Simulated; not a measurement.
Run report: AlNi, single-point calculation

System: AlNi (2 atoms in the cell).
Method: DFT, PBEsol, plane waves, PAW, spin-polarised.

The structure derives from an entry of the Crystallography Open Database. Figures and captions count atoms from 1; the log counts them from 0 in places.

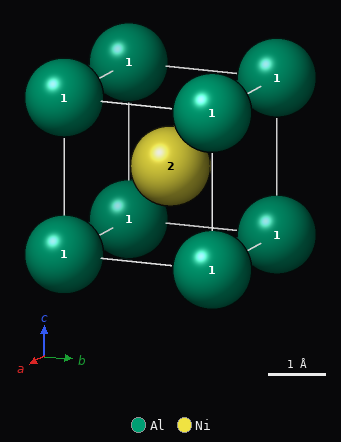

*The structure as given in the input (spheres-only view of the cell of the calculation, seen slightly off an axis; atoms are numbered from 1 in the order of the input). An atom can appear more than once, as a periodic image.*

Summary:

```tsv
quantity	value
outcome	converged
space group (tolerance 0.01 Å)	Pm-3m (221)
electrons treated	21
free energy	−6330.8642 eV
Fermi energy	14.164 eV
gap on the k-point mesh	none (metallic)
net moment of the cell	0.00 μB
integrated absolute moment	0.00 μB
pressure	0.04 GPa
largest force (length of the vector)	under 0.001 eV/Å
hardware	2 threads of Intel Xeon @ 2.50GHz (Skylake/Cascade Lake), 192 GiB of memory available, shared host
wall time	7.7 s (CPU time 13 s)
peak memory	0.4 GiB
```

Notes:

Settings noted for this run: scf.eigensolver.kind set to davidson; basis.precision set to f64; magnetization set to {"spin_polarized": true}. Warnings of the run: starting moments were lost or changed.

Input file:
```yaml
crystal:
  lattice:
    - [2.8621655562, 0.0, 0.0]
    - [0.0, 2.8621655562, 0.0]
    - [0.0, 0.0, 2.8621655562]
  atoms:
    - { symbol: Al, position: [0.0, 0.0, 0.0], spin: 3.0 }
    - { symbol: Ni, position: [0.5, 0.5, 0.5], spin: 1.0 }
basis:
  ecutwfc: 420
  precision: f64
kpoints:
  mp_grid: { grid: [14, 14, 14] }
hamiltonian:
  xc: pbesol
scf:
  occupations: { method: gaussian, width: 0.1 }
  eigensolver: { kind: davidson }
output:
  forces: true
  eigenvalues: true
  stress: true
magnetization:
  spin_polarized: true
```

Run as:
```bash
dft run input.yaml --threads 2 --pin off --max-ram 5120MiB --backend cpu --events-out ev --progress --plain --runs-dir out
```

Output:
```
Warning: where an SCF of this run starts from atoms to list the orders of its open shells, Al (site 0, from 0) starts with 1.00 μB on its 3p shell, in the place of the 3.00 μB that the deck gives it: its open shells can hold no more by Hund's first rule. To start from spheres of the given moment, type scf.initial_density.shell_occupations: []
Engine: dft, x86_64-unknown-linux-gnu
Pseudopotentials: kind: paw
Pseudopotential: Al, paw, valence charge 3, recommended cutoff 420 eV (normal), Al.paw
Pseudopotential: Ni, paw, valence charge 18, recommended cutoff 420 eV (normal), Ni.paw
Functional definition: PBEsol
  exchange = pbesol_x
  correlation = pbesol_c
Crystal: 2 atoms, lattice volume = 23.447 Å³
Basis set: ecut = 420 eV, 461 PW (Γ), exchange–correlation on 40×40×40 points (8 copies of the dense FFT grid, shifted against one another)
Bands: 17, of which v1, the nominal top of the filled ones, is band 11 counted from 1 (10 counted from 0)
Symmetry: 48 space group operations
Space group: Pm-3m (ITA 221), of the structure as read, at distance tolerance 2.9e-5 Å
Magnetic group: BNS 221.92 (UNI 1594), of the structure as read, at distance tolerance 2.9e-5 Å
k-points: 120 of 2744
Non-local potential: Al, projectors of the file, l = 0: 2, l = 1: 2, l = 2: 1
Non-local potential: Ni, projectors of the file, l = 0: 3, l = 1: 2, l = 2: 3, l = 3: 1
PAW form: soft (Blöchl's): semilocal exchange-correlation on the pseudo side does not see the compensation charge
PAW frozen core: Al, regenerated for the run's functional, and the local potential with it (the file was generated under x = pbe(κ = 0.804, μ = 0.2195149727645171), c = pbe(β = 0.06672455060314922))
PAW frozen core: Ni, regenerated for the run's functional, and the local potential with it (the file was generated under x = pbe(κ = 0.804, μ = 0.2195149727645171), c = pbe(β = 0.06672455060314922))
PAW one-centre angular grid: Al, 110 points (default); XC on 64 Gauss nodes
PAW one-centre angular grid: Ni, 590 points (default); XC on 64 Gauss nodes
Initial density: superposition of atomic densities (chi_scale 0.1, normalization cell)
Starting moments: Σ|m| = 4 μB on 2 of 2 sites
Initial wavefunctions: pseudopotential atomic-orbital guess
Functional: x = pbesol(κ = 0.804, μ = 0.12345679012345678), c = pbesol(β = 0.046)
iter 1 solved again at ethr=3.16e-3 eV; its pass at ethr=1.00e-1 eV (dr2=6.63e-1 eV) is discarded
SCF iter   1: F=—  HF=-6328.053496 eV  |F-HF|=—  |Δ(HF+E_count)|=         —  Δρ=1.19e-1 (↑1.19e-1 ↓7.08e-2)  dr2=6.16e-1  dr2_m=1.83e0  M=0.250 μB ∫|m|=0.250 μB  β_m=0.30  ethr=3.16e-3  ⟨swp⟩=2.5  Hψ=21697  notcnv=0
Mixer restart at iter 1: flushing history
preconditioner: auto → none  [metal: Δε(μ)=0.009 eV  Ē_g=11.677 eV  σ=0.100 eV  W_gap=0.05  n_scr=6 (ndim 8)  ℏωp=27.6 eV  f_vac=0.000  D(μ)=1.09/eV (n_scr^D=6)  sad-step TF]
SCF iter   2: F=—  HF=-6328.754604 eV  |F-HF|=—  |Δ(HF+E_count)|=   7.01e-1  Δρ=8.65e-2 (↑5.57e-2 ↓8.65e-2)  dr2=4.30e-1  dr2_m=1.04e0  M=0.167 μB ∫|m|=0.167 μB  β_m=0.54  ethr=2.93e-3  ⟨swp⟩=2.4  Hψ=8284  notcnv=0  defer=4
SCF iter   3: F=—  HF=-6330.338429 eV  |F-HF|=—  |Δ(HF+E_count)|=    1.58e0  Δρ=5.17e-2 (↑5.17e-2 ↓2.05e-2)  dr2=1.91e-1  dr2_m=2.58e-1  M=0.101 μB ∫|m|=0.101 μB  β_m=0.65  ethr=2.05e-3  ⟨swp⟩=3.5  Hψ=11215  notcnv=0  defer=14
SCF iter   4: F=—  HF=-6330.859132 eV  |F-HF|=—  |Δ(HF+E_count)|=   5.21e-1  Δρ=9.31e-3 (↑9.31e-3 ↓9.29e-3)  dr2=5.01e-2  dr2_m=1.76e-4  M=0.008 μB ∫|m|=0.008 μB  β_m=0.82  ethr=9.11e-4  ⟨swp⟩=2.0  Hψ=8155  notcnv=0  defer=4
SCF iter   5: F=—  HF=-6330.863824 eV  |F-HF|=—  |Δ(HF+E_count)|=   4.69e-3  Δρ=4.46e-3 (↑2.16e-3 ↓4.46e-3)  dr2=6.72e-3  dr2_m=3.30e-4  M=0.005 μB ∫|m|=0.005 μB  β_m=0.91  ethr=2.39e-4  ⟨swp⟩=2.4  Hψ=8242  notcnv=0  defer=19
SCF iter   6: F=—  HF=-6330.864235 eV  |F-HF|=—  |Δ(HF+E_count)|=   4.11e-4  Δρ=1.52e-3 (↑1.52e-3 ↓8.85e-4)  dr2=9.19e-4  dr2_m=2.27e-5  M=0.000 μB ∫|m|=0.001 μB  β_m=0.86  ethr=3.20e-5  ⟨swp⟩=3.5  Hψ=8117  notcnv=0  defer=7
iter 7 solved again at ethr=3.50e-8 eV; its pass at ethr=4.38e-6 eV (dr2=7.34e-6 eV) is discarded
SCF iter   7: F=—  HF=-6330.864176 eV  |F-HF|=—  |Δ(HF+E_count)|=   5.90e-5  Δρ=2.83e-4 (↑2.83e-4 ↓7.36e-5)  dr2=7.34e-6  dr2_m=6.20e-6  M=0.000 μB ∫|m|=0.000 μB  β_m=0.88  ethr=3.50e-8  ⟨swp⟩=4.1  Hψ=17143  notcnv=0  defer=1
SCF iter   8: F=—  HF=-6330.864184 eV  |F-HF|=—  |Δ(HF+E_count)|=   7.39e-6  Δρ=6.11e-5 (↑6.11e-5 ↓1.88e-5)  dr2=3.00e-7  dr2_m=3.32e-7  M=0.000 μB ∫|m|=0.000 μB  β_m=0.94  ethr=3.50e-8  ⟨swp⟩=2.5  Hψ=6842  notcnv=0  defer=1
SCF iter   9: F=—  HF=-6330.864184 eV  |F-HF|=—  |Δ(HF+E_count)|=   1.24e-7  Δρ=8.44e-6 (↑8.44e-6 ↓2.53e-6)  dr2=1.76e-8  dr2_m=2.52e-9  M=-0.000 μB ∫|m|=0.000 μB  β_m=0.97  ethr=1.43e-9  ⟨swp⟩=3.4  Hψ=8157  notcnv=0  defer=1
SCF iter  10: F=—  HF=-6330.864184 eV  |F-HF|=—  |Δ(HF+E_count)|=   1.71e-8  Δρ=2.93e-6 (↑2.93e-6 ↓2.81e-6)  dr2=5.70e-9  dr2_m=5.52e-12  M=-0.000 μB ∫|m|=0.000 μB  β_m=0.98  ethr=8.39e-11  ⟨swp⟩=3.7  Hψ=8944  notcnv=0  defer=1
SCF iter  11: F=-6330.864184 eV  HF=-6330.864184 eV  |F-HF|=5.54e-10  |Δ(HF+E_count)|=  3.64e-10  Δρ=1.10e-6 (↑1.10e-6 ↓1.09e-6)  dr2=7.47e-10  dr2_m=2.41e-13  M=0.000 μB ∫|m|=0.000 μB  ethr=2.71e-11  ⟨swp⟩=2.0  Hψ=6617  notcnv=0  defer=1
SCF 1 converged in 11 iterations: F = -6330.864184 eV  dr2 = 7.47e-10
  Residual-converged pass: ⟨swp⟩=2.0  Hψ=6506  notcnv=0  max |occ|·‖R‖ = 6.5e-6 eV (tolerance 6.7e-6 eV)  dr2=6.26e-10  dr2_m=2.85e-13  dr2_onsite=1.33e-10  max |Δocc| = 1.3e-10
  greatest PAW one-centre occupation: 1.001 electrons in one spin orbital (limit 2), on the Ni atom at site 1 (counted from 0), in its partial waves of l = 1
```

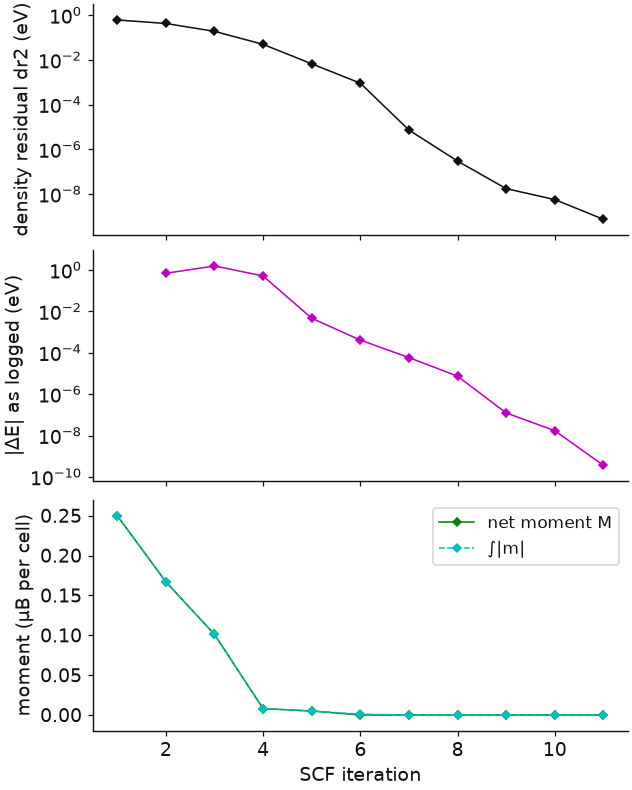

*Convergence of the self-consistent field: density residual dr2, size of the energy change and magnetic moment against the SCF iteration.*

The residual falls at every step. The net moment goes from 0.2 to 0.0 μB per cell, and ∫|m| falls to zero.

```
the search or the solves at the SCF's close may have found levels that the self-consistency loop had missed (the run counts none). By its estimate they hold under 1e-12 electrons; where the run keeps them, the occupations were computed again with them
WARN: the starting moments were not kept: the SCF closed with an absolute magnetisation of 4.8e-7 μB, where they sum to 4 μB in size (2 sites). That is at most 0.1 of that sum. Measured as dr2_m measures the in/out step, that magnetisation stands 5.9e-14 eV from none, at or under the dr2_threshold of 1.0e-7 eV: it is no larger than a step whose dr2_m would equal this threshold. The system may hold no moment; this SCF shows only that its start led to no more than that. To try another start: raise the starting moments (crystal.atoms[].spin, magnetization.per_species, magnetization.initial_magnetization, or on a non-collinear deck that types none of these the spinor_matrix: blocks that start its atoms; where the total moment is fixed, keep their sum and leave initial_magnetization as it is; typed ones take the place of any that the run laid by itself, positive ones on a crystal's lanthanoids without a Hubbard term where scf.initial_density.shell_occupations: [] is typed) or, if the notice of its spin-set hold's release reads "site moments contracting" or "site moments show no strong build", lengthen the hold (scf.mixing.spin_hold: { on: { confirm: 4 } }). Each may lead to a state that holds a moment. A second SCF, from the converged charge density, with the starting moments and any scf.initial_density.shell_occupations laid on it anew, would have followed, and was not run: the deck does not ask for one (magnetization.retry_lost_moments is false, the default). To let it run, set magnetization.retry_lost_moments: true and run the deck again, where that key's refused combinations let it; where memory then withholds it, that run's warning says so.
SCF converged after 11 iterations
Magnetization: 0.0000 μB (10.5000 up, 10.5000 down)
Absolute magnetization: 0.0000 μB (∫|ρ↑−ρ↓|, with the PAW one-centre terms)
Spin contamination: 0.0000 ħ² per cell (⟨S²⟩ above its minimum at these occupations)
Per-site moments (μB) at R_I (Å): [(-3.580650403622414e-8, 1.0224670836212322), (2.7609712200267766e-8, 1.0224670836212322)]
Free energy (F): -6330.864184 eV
Harris-Foulkes:  -6330.864184 eV  (|F-HF|=5.54e-10)
Internal energy: -6330.859096 eV  (E = F + TS)
E sigma→0 (E₀):  -6330.861640 eV
Entropy (-TS):   -0.005088 eV (-2.544 meV/atom)
Fermi energy:    14.164020 eV
--- Per-component energies (eV) ---
  E_band       = -331.573500
  E_kinetic    = 312.140283
  E_local      = -4418.826740  (includes V_loc(G=0)·N_el)
  E_nonlocal   = 648.683650
  E_hartree    = 1900.195000
  E_xc         = -125.916231
  E_vxc        = -141.153126  (∫ρ·V_xc dr)
  E_paw        = -2052.775542  (= ΣΔE_a)
  E_vpaw       = -532.810353  (= ΣTr[D̂ρ^β])
  E_aug_tail   = 0.000389  (compensation charges beyond the density's cutoff)
  E_ewald      = -2594.576334
  E_core_change = 0.216428  (= ΣΔE_core)
  E_smearing   = -0.005088  (= −TS)
  E_closure    = -0.000000  (closes the sum)
  Σ components = -6330.864184   (vs F -6330.864184, Δ=0.00e0)
--- Forces (eV/Å), atoms counted from 1 ---
  atom   1  Al    -0.00000000     0.00000000     0.00000000
  atom   2  Ni     0.00000000     0.00000000     0.00000000
  max |Σ_I F_I| component: 2.30e-29 eV/Å
--- Stress (GPa, compression-positive) ---
        0.035921       0.000000       0.000000
        0.000000       0.035921       0.000000
       -0.000000       0.000000       0.035921
  P = ⅓ Tr σ = 0.0359 GPa (0.359 kbar)
--- Band table (eV; the first three rows and the last of 240) ---
  k-point 0 ↑: bands = ["-88.8539", "-49.4018", "-49.4018", "-49.4018", "2.8893", "10.8502", "10.8502", "12.6177", "12.6177", "12.6177", "19.7445", "19.7445", "19.7445", "22.3693", "22.3693", "28.2323", "35.0556"]
  k-point 1 ↑: bands = ["-88.8538", "-49.4031", "-49.4018", "-49.4018", "2.9847", "10.8435", "10.8732", "12.5752", "12.5752", "12.6223", "18.7601", "19.8706", "19.8706", "22.3726", "23.2591", "28.5621", "34.0563"]
  k-point 2 ↑: bands = ["-88.8536", "-49.4066", "-49.4015", "-49.4015", "3.2693", "10.7986", "10.9383", "12.4605", "12.4605", "12.6351", "17.1522", "20.2367", "20.2367", "22.3824", "24.5404", "29.6081", "32.3650"]
  k-point 119 ↓: bands = ["-88.8491", "-49.4225", "-49.4225", "-49.4225", "9.9850", "9.9850", "9.9850", "13.1947", "13.1947", "16.1205", "16.1205", "16.1205", "18.0723", "18.7586", "18.7586", "18.7586", "21.9517"]
```

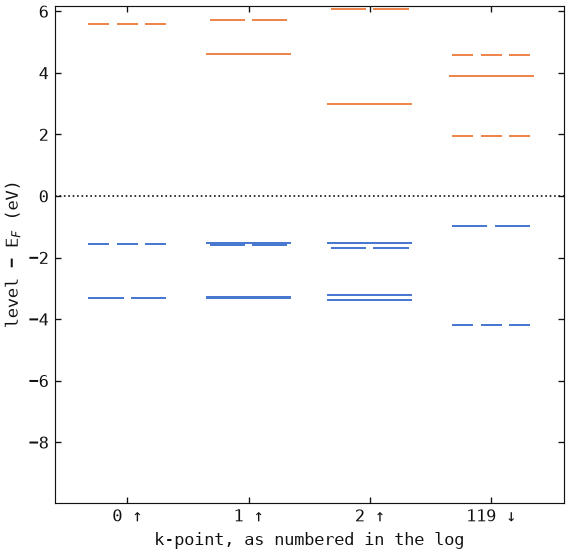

*Kohn–Sham levels near the Fermi level (dotted) at the few k-points that the log prints; levels within 0.02 eV of each other stand side by side.*

The system is metallic on the full mesh.
